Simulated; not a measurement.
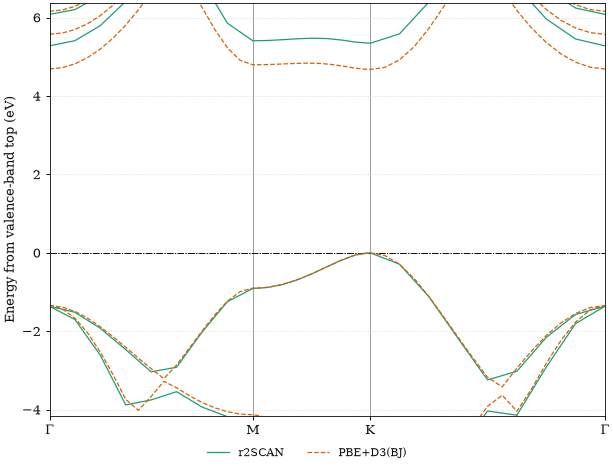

Band structures of BN (slab), 2 atoms in the cell, by two methods on the same cell. Each is counted from its own valence-band top.

> What changes from one method to the other?

r2SCAN gives a gap of 5.28 eV along the path and PBE+D3(BJ) gives a gap of 4.68 eV along the path.

Settings. r2SCAN: DFT r2SCAN, scalar-relativistic, plane waves, PAW, no spin polarisation, 10×10×1 k mesh, 500 eV cutoff. PBE+D3(BJ): DFT PBE+D3(BJ), scalar-relativistic, plane waves, PAW, no spin polarisation, 10×10×1 k mesh, 420 eV cutoff.

Wall time of the runs with 2 atoms in the input: r2SCAN single point, 15 s; PBE+D3(BJ) single point, 63 s. They ran on one thread (processor not recorded). This isn't a like-for-like benchmark. The program was a development build.
